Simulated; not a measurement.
```yaml
crystal:
  lattice:
    - [2.44486, 0.00000, 0.00000]
    - [-1.22243, 2.11731, 0.00000]
    - [0.00000, 0.00000, 46.22162]
  atoms:
    - { symbol: C, position: [0.00000, 0.00000, 0.39229] }
    - { symbol: C, position: [0.66667, 0.33333, 0.39227] }
    - { symbol: C, position: [0.00000, 0.00000, 0.46401] }
    - { symbol: C, position: [0.33333, 0.66667, 0.46402] }
    - { symbol: C, position: [0.00000, 0.00000, 0.53599] }
    - { symbol: C, position: [0.66667, 0.33333, 0.53598] }
    - { symbol: C, position: [0.00000, 0.00000, 0.60771] }
    - { symbol: C, position: [0.33333, 0.66667, 0.60773] }
```

Level of theory: DFT LDA, scalar-relativistic, plane waves, PAW.

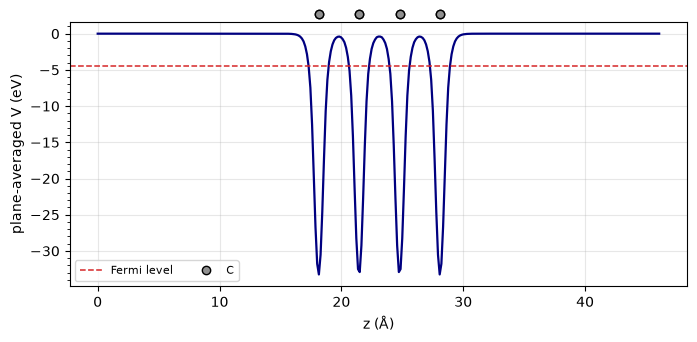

C (slab). Plane average of the electrostatic potential energy of an electron across the slab. Circles mark the heights of the atoms.

How far above the Fermi level of the calculation is the vacuum level?

4.5 eV.

How thick is the slab, and how wide the vacuum?

The outermost nuclei are 10.0 Å apart, in 4 atomic planes; the rest of the cell's height, 36.3 Å, is vacuum.

The LDA cell relaxation behind this (8 atoms in its input) took 2.8 min (wall time) on one thread of Intel Xeon Platinum 8488C (Sapphire Rapids). The command was `dft run input.yaml --threads 1 --pin off --max-ram 2560MiB --backend cpu --events-out ev --progress --plain --runs-dir out`. The host was shared, and the program was a development build.
